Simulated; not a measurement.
Mo: several calculations on one system

**1. Scan**

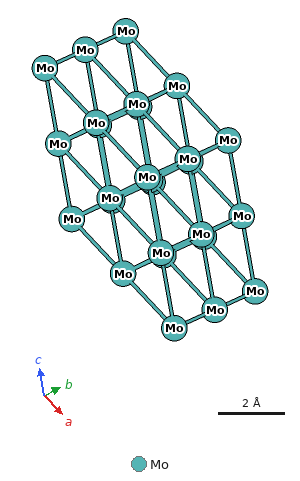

Solid Mo (Im-3m): the cell is strained in shear in the xz plane, with the atoms kept at their fractional coordinates. x, y and z are the Cartesian axes of the input. The picture shows the reference cell. Style: ball-and-stick. Shown: the cell of the calculation, repeated 2 × 2 × 2 with one cell outlined, slightly off an axis.

Computed with DFT PBEsol, scalar-relativistic, plane waves, PAW. Settings: plane-wave cutoff 420 eV; k-point mesh 22 × 22 × 22; occupations gaussian; smearing width 0.15 eV; no spin polarisation. Energies (free energies at the smearing named) are counted from the cell as listed in its source, which wasn't relaxed.

Input
```yaml
crystal:
  lattice:
    - [-1.571, 1.571, 1.571]
    - [1.571, -1.571, 1.571]
    - [1.571, 1.571, -1.571]
  atoms:
    - { symbol: Mo, position: [0.0, 0.0, 0.0] }
basis:
  ecutwfc: 420
kpoints:
  mp_grid: { grid: [22, 22, 22] }
hamiltonian:
  xc: pbesol
scf:
  occupations: { method: gaussian, width: 0.15 }
output:
  forces: true
  stress: true
  eigenvalues: true
  write_density: true
  write_potential: true
  elf: true
  volumetric_format: npy
```

Command:
```bash
dft run input.yaml --threads 1 --pin off --max-ram 2560MiB --backend cpu --events-out ev --progress --plain --runs-dir out
```

**What energies does the calculation give (the strain: −0.040, −0.030, −0.020, −0.010, 0.000, 0.005, 0.010, 0.015, 0.020, 0.025, 0.030, 0.035, 0.040)?**

| engineering shear strain | ΔE (meV/atom) |
| --- | --- |
| −0.040 | 7.69 |
| −0.030 | 4.29 |
| −0.020 | 1.90 |
| −0.010 | 0.47 |
| 0.000 | 0.00 |
| 0.005 | 0.12 |
| 0.010 | 0.47 |
| 0.015 | 1.06 |
| 0.020 | 1.90 |
| 0.025 | 2.97 |
| 0.030 | 4.29 |
| 0.035 | 5.86 |
| 0.040 | 7.69 |

Points that are alike by symmetry were computed once.

The lowest computed point lies at the strain 0.00 (0.00 meV/atom). The unrelaxed reference is under a pressure of −3.2 GPa. The distortion takes the space group from Im-3m to Fmmm. At the strain −0.04 the cell of the drawing goes a 2.721 → 2.757 Å, b 2.721 → 2.685 Å, c 2.721 → 2.757 Å, β 109.5° → 110.5°.

The computed profile (hollow markers are points alike by symmetry):

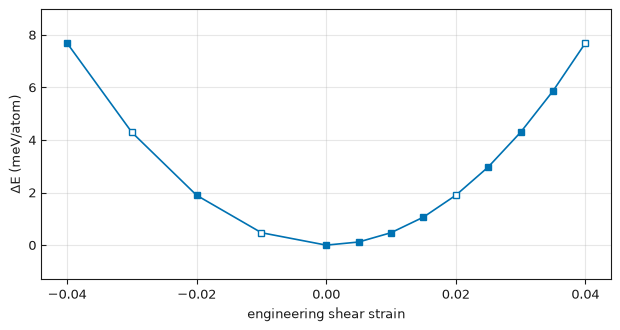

**2. Scan**

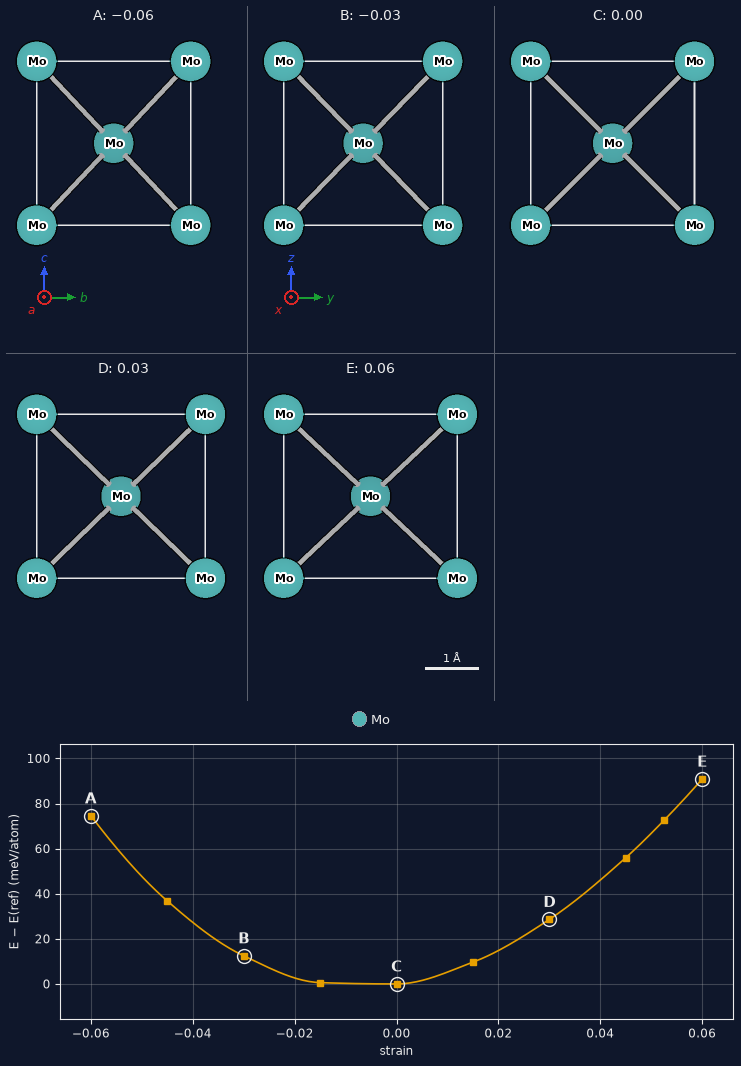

A crystal of Mo (Im-3m): the cell is strained along y alone, with the atoms kept at their fractional coordinates. x, y and z are the Cartesian axes of the input. The lettered frames are marked on the plot. A ball-and-stick model of the conventional cell (2 times the calculation's cell), seen along the a axis. Lengths and directions refer to the drawn axes.

Theory: DFT PBEsol, scalar-relativistic, plane waves, PAW. (plane-wave cutoff 420 eV; k-point mesh 22 × 22 × 22; occupations gaussian; smearing width 0.15 eV; no spin polarisation). Energies (free energies at the smearing named) are counted from the cell as listed in its source, which wasn't relaxed.

Q: Describe the profile.

A: Of the computed points the lowest is at the strain 0.00, 0.0 meV/atom. The end points stand at 74.5 meV/atom (−0.06) and 90.8 meV/atom (0.06). The unrelaxed reference is under a pressure of −3.2 GPa, which tilts the curve. The distortion takes the space group from Im-3m to I4/mmm. At the strain −0.06 the cell of the drawing goes b 3.142 → 2.953 Å.

**3. Energy map**

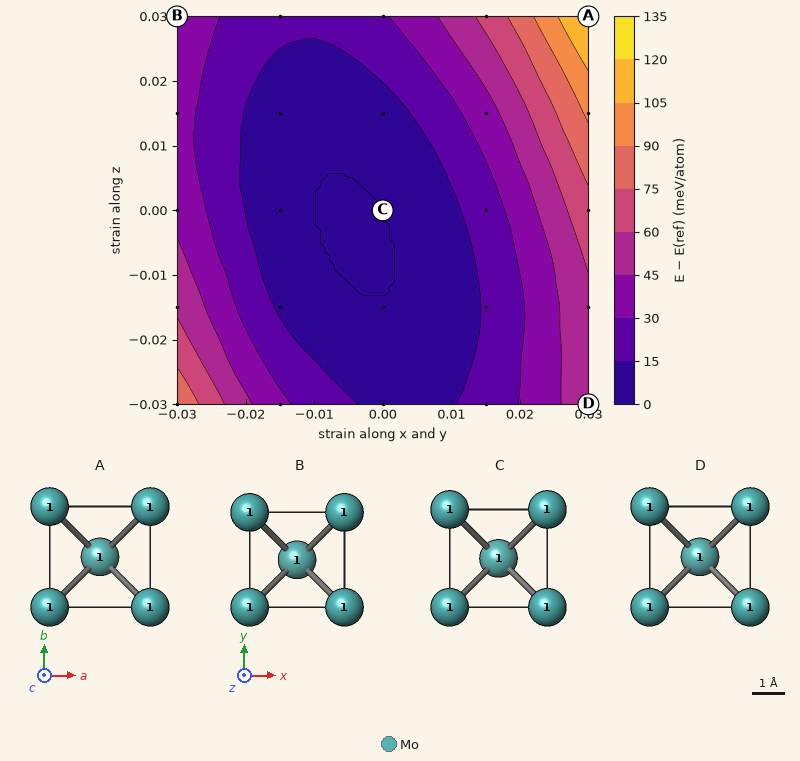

A scan of solid Mo (Im-3m): the cell is strained equally along x and y and separately along z, with the atoms kept at their fractional coordinates. x, y and z are the Cartesian axes of the input. The map is interpolated between the computed points (dots). The lettered frames are marked on it. The picture is a ball-and-stick view of the conventional cell (2 times the calculation's cell), seen along the c axis. Lengths and directions refer to the drawn axes.

Theory: DFT PBEsol, scalar-relativistic, plane waves, PAW. Settings: plane-wave cutoff 420 eV; k-point mesh 22 × 22 × 22; occupations gaussian; smearing width 0.15 eV; no spin polarisation. Energies (free energies at the smearing named) are counted from the cell as listed in its source, which wasn't relaxed.

### Describe the energy landscape.

In pairs of (strain along x and y; strain along z): the lowest computed point lies at (0.000, 0.000) (0.0 meV/atom), the highest at (0.030, 0.030) (123.4 meV/atom). The valley is tilted: raising the in-plane strain is made harder by raising the strain along z (cross term 0.43 of the geometric mean of the two curvatures). Over the ranges scanned the energy rises more along the first axis, the in-plane strain. The pressure runs from −22.7 GPa at (0.030, 0.030) to 26.1 GPa at (−0.030, −0.030). The frames lie at A (0.030, 0.030): 123.4 meV/atom, B (−0.030, 0.030): 39.5 meV/atom, C (0.000, 0.000): 0.0 meV/atom, D (0.030, −0.030): 54.5 meV/atom.

**4. Energy map**

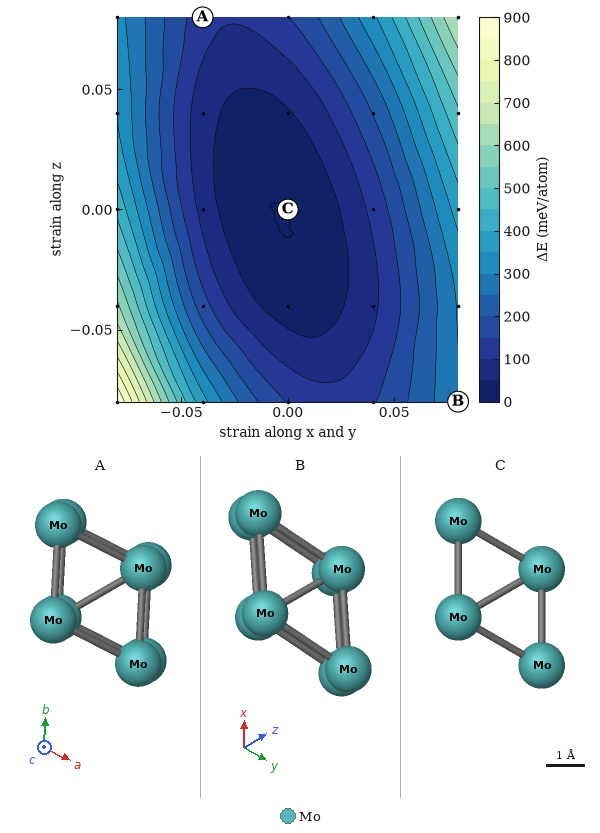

A crystal of Mo (Im-3m): the cell is strained equally along x and y and separately along z, with the atoms kept at their fractional coordinates. x, y and z are the Cartesian axes of the input. The map is interpolated between the computed points (dots). The lettered frames are marked on it. A ball-and-stick model of the cell of the calculation, seen along the c axis.

Computed with an electronic-structure code, DFT PBEsol, scalar-relativistic, plane waves, PAW. Set-up: plane-wave cutoff 420 eV; k-point mesh 22 × 22 × 22; occupations gaussian; smearing width 0.15 eV; no spin polarisation. Energies (free energies at the smearing named) are counted from the cell as listed in its source, which wasn't relaxed.

> Where is the lowest point of the map, and what else does it tell?

In pairs of (strain along x and y; strain along z): the lowest computed point lies at (0.000, 0.000) (0 meV/atom), the highest at (−0.080, −0.080) (895 meV/atom). The valley is tilted: raising the in-plane strain is made harder by raising the strain along z (cross term 0.43 of the geometric mean of the two curvatures). Over the ranges scanned the energy rises more along the first axis, the in-plane strain. The pressure runs from −40.2 GPa at (0.080, 0.080) to 108.0 GPa at (−0.080, −0.080). The frames lie at A (−0.040, 0.080): 124 meV/atom, B (0.080, −0.080): 294 meV/atom, C (0.000, 0.000): 0 meV/atom.

Cost: 64 of the runs behind this (PBEsol single point) needed 2.1 to 21 s of wall time each (median 7.2 s), on one thread of Arm Neoverse V1 or Arm Neoverse V2. The hosts were shared with other jobs. The program was a development build.
